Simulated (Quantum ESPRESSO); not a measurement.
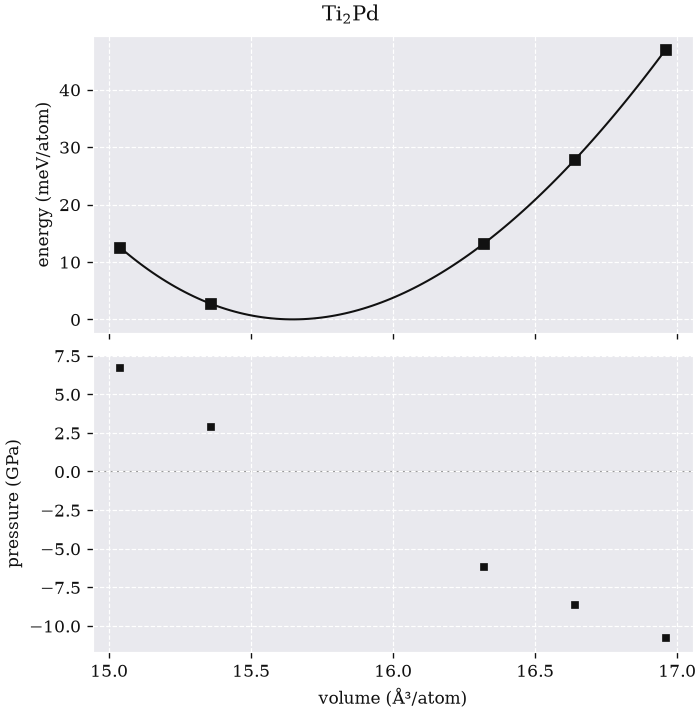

**Figure.** Energy and pressure against volume for Ti₂Pd, space group I4/mmm (No. 139).

A third-order Birch–Murnaghan fit gives V0 = 15.65 Å³/atom, B0 = 158 GPa and B′ = 4.3. The energy is 12.48 meV/atom at volume 15.04 Å³/atom and 46.99 meV/atom at 16.96 Å³/atom; the lowest computed point is at volume 15.36 Å³/atom (2.69 meV/atom), and no other minimum shows. The pressure falls from 6.67 GPa at volume 15.04 Å³/atom to −10.80 GPa at 16.96 Å³/atom, and changes sign near 15.67 Å³/atom.

How it was computed, with Quantum ESPRESSO 7.5: plane-wave DFT, no spin polarisation; energies at scaled volumes of the given cell, shape and fractions fixed, counted from the fit's minimum, third-order Birch-Murnaghan fit. Level: PBEsol.

k mesh 12×12×12; occupations Fermi–Dirac; smearing width 0.05 eV; potentials GBRV 1.5 PBEsol; wave cutoff 612.3 eV; density cutoff 4898 eV.

Cell as given: a = 5.481 Å, b = 5.481 Å, c = 5.481 Å, α = 147.26°, β = 147.26°, γ = 46.98°; 3 atoms.

Limits of the calculation: the atomic fractions, and in a volume scan the shape, are frozen while scaling, which makes layered, chain and framework solids too stiff.

Time and hardware: the PBEsol equation of state behind this (3 atoms in its input) took 49 min of wall time on 2 MPI ranks of Arm Neoverse N1. Launch command: `OMP_NUM_THREADS=1 mpirun -n 2 pw.x -nk 2 -in pw.in > pw.out`. The host was shared with other jobs.
